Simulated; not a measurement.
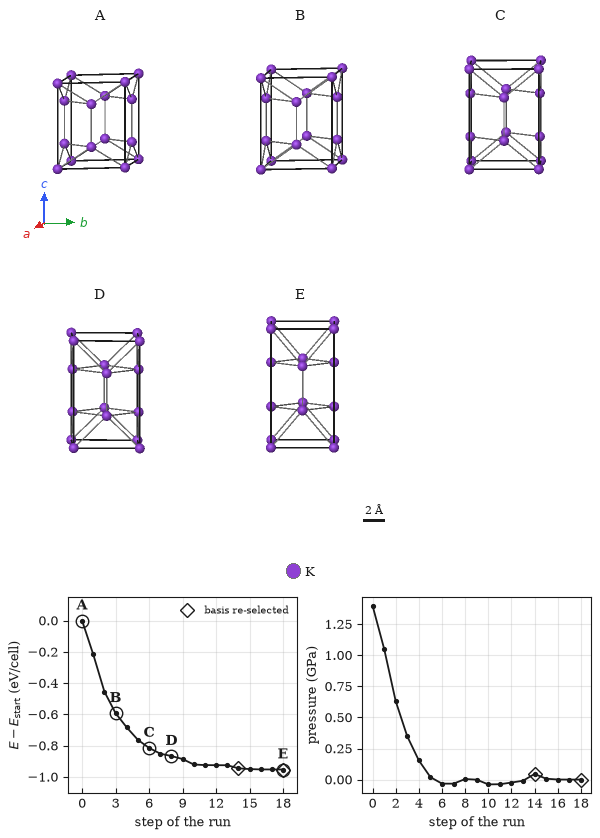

Frames of a relaxation of solid K (set up in Cmmm), marked on the history of the run. A ball-and-stick model of the cell of the calculation, seen slightly off an axis.

The calculation used an electronic-structure code, DFT r2SCAN, scalar-relativistic, plane waves, PAW.

The input:
```yaml
crystal:
  lattice:
    - [3.701, -5.524, 0.0]
    - [3.701, 5.524, 0.0]
    - [0.0, 0.0, 8.367]
  atoms:
    - { symbol: K, position: [0.5, 0.0, 0.25] }
    - { symbol: K, position: [0.0, 0.5, 0.75] }
    - { symbol: K, position: [0.0, 0.5, 0.25] }
    - { symbol: K, position: [0.5, 0.0, 0.75] }
    - { symbol: K, position: [0.0, 0.0, 0.0] }
basis:
  ecutwfc: 500
kpoints:
  mp_grid: { grid: [6, 6, 4] }
hamiltonian:
  xc: r2scan
scf:
  occupations: { method: gaussian, width: 0.1 }
output:
  forces: true
  stress: true
  eigenvalues: true
relax:
  adjacent_minimum: "off"
  f_tol: 0.005
  max_steps: 80
  cell: { stress_tol: 0.05 }
```

Launched with:
```bash
dft run input.yaml --threads 1 --pin off --max-ram 2560MiB --backend cpu --events-out ev --progress --plain --runs-dir out
```

Question: Describe the path.

Answer: The largest moves relative to the cell, 0.74 Å, are those of K1, K2, K3 and K4. K1 goes along +c. The drawn cell changes as follows: a = b 6.649 → 6.106 Å (−8.2 %), c 8.367 → 11.595 Å (+38.6 %), γ 112.4° → 90.0°; the volume changes by +26.4 %. Near-neighbour distances that change, for instance: K1–K3 5.524 → 4.319 Å, K1–K5 3.928 → 4.749 Å, K1–K3 (another image) 3.701 → 4.317 Å, K1–K4 4.183 → 4.321 Å. Among the angles between lasting bonds that change: K5–K1–K5 115.6° → 80.0°, K4–K1–K5 122.2° → 140.0°. The space group (tolerance 0.01 Å) goes from Cmmm (No. 65) to P4/mmm (No. 123). After 16 accepted moves (18 points after the start) the energy has fallen by 0.953 eV per cell of the calculation. The largest force component goes from 0.26 to 0.00048 eV/Å. The pressure goes from 1.40 to 0.00 GPa. The SCF was repeated twice at an unchanged geometry on a basis and grid sized afresh for the cell, which shifted the energy by 19.6 meV per cell of the calculation at most. Energy changes below include the shifts from bases selected anew. From step 0 to 3: K atoms move most (0.15 Å), volume +21.2 %, energy −0.593 eV per cell of the calculation. From step 3 to 6: K atoms move most (0.17 Å), volume +7.4 %, energy −0.222 eV per cell of the calculation. From step 6 to 8: K atoms move most (0.18 Å), volume −3.7 %, energy −51.8 meV per cell of the calculation. From step 8 to 18: K atoms move most (0.15 Å), volume +0.8 %, energy −86.1 meV per cell of the calculation.

```json
{"step": "0", "E − E(0), meV/atom": "0.00", "largest force component, eV/Å": "0.2621", "pressure, GPa": "1.40", "volume, Å³/atom": "68.423", "note": ""}
{"step": "1", "E − E(0), meV/atom": "-43.34", "largest force component, eV/Å": "0.1813", "pressure, GPa": "1.05", "volume, Å³/atom": "71.868", "note": ""}
{"step": "2", "E − E(0), meV/atom": "-91.01", "largest force component, eV/Å": "0.0800", "pressure, GPa": "0.63", "volume, Å³/atom": "77.446", "note": ""}
{"step": "3", "E − E(0), meV/atom": "-118.50", "largest force component, eV/Å": "0.0371", "pressure, GPa": "0.35", "volume, Å³/atom": "82.921", "note": ""}
{"step": "4", "E − E(0), meV/atom": "-136.72", "largest force component, eV/Å": "0.0193", "pressure, GPa": "0.15", "volume, Å³/atom": "87.032", "note": ""}
{"step": "5", "E − E(0), meV/atom": "-152.65", "largest force component, eV/Å": "0.0171", "pressure, GPa": "0.02", "volume, Å³/atom": "89.139", "note": ""}
{"step": "6", "E − E(0), meV/atom": "-162.97", "largest force component, eV/Å": "0.0110", "pressure, GPa": "-0.03", "volume, Å³/atom": "89.078", "note": ""}
{"step": "7", "E − E(0), meV/atom": "-170.26", "largest force component, eV/Å": "0.0006", "pressure, GPa": "-0.03", "volume, Å³/atom": "87.732", "note": ""}
{"step": "8", "E − E(0), meV/atom": "-173.33", "largest force component, eV/Å": "0.0079", "pressure, GPa": "0.00", "volume, Å³/atom": "85.795", "note": ""}
{"step": "9", "E − E(0), meV/atom": "-177.15", "largest force component, eV/Å": "0.0059", "pressure, GPa": "0.00", "volume, Å³/atom": "85.928", "note": ""}
{"step": "10", "E − E(0), meV/atom": "-184.15", "largest force component, eV/Å": "0.0034", "pressure, GPa": "-0.04", "volume, Å³/atom": "86.219", "note": ""}
{"step": "11", "E − E(0), meV/atom": "-184.91", "largest force component, eV/Å": "0.0065", "pressure, GPa": "-0.04", "volume, Å³/atom": "85.531", "note": ""}
{"step": "12", "E − E(0), meV/atom": "-185.05", "largest force component, eV/Å": "0.0015", "pressure, GPa": "-0.02", "volume, Å³/atom": "85.305", "note": ""}
{"step": "13", "E − E(0), meV/atom": "-185.10", "largest force component, eV/Å": "0.0005", "pressure, GPa": "-0.01", "volume, Å³/atom": "84.931", "note": ""}
{"step": "14", "E − E(0), meV/atom": "-189.01", "largest force component, eV/Å": "0.0011", "pressure, GPa": "0.05", "volume, Å³/atom": "84.931", "note": "same geometry, new basis"}
{"step": "15", "E − E(0), meV/atom": "-190.02", "largest force component, eV/Å": "0.0020", "pressure, GPa": "0.01", "volume, Å³/atom": "86.175", "note": ""}
{"step": "16", "E − E(0), meV/atom": "-190.46", "largest force component, eV/Å": "0.0005", "pressure, GPa": "0.00", "volume, Å³/atom": "86.436", "note": ""}
{"step": "17", "E − E(0), meV/atom": "-190.50", "largest force component, eV/Å": "0.0005", "pressure, GPa": "0.00", "volume, Å³/atom": "86.475", "note": ""}
{"step": "18", "E − E(0), meV/atom": "-190.56", "largest force component, eV/Å": "0.0005", "pressure, GPa": "0.00", "volume, Å³/atom": "86.475", "note": "same geometry, new basis"}
```

A run of the r2SCAN cell relaxation behind this (5 atoms in its input) took 15 min on one thread of Arm Neoverse V2, with a peak memory of 1.5 GiB. The host was shared, so the time is rough. The program was a development build.
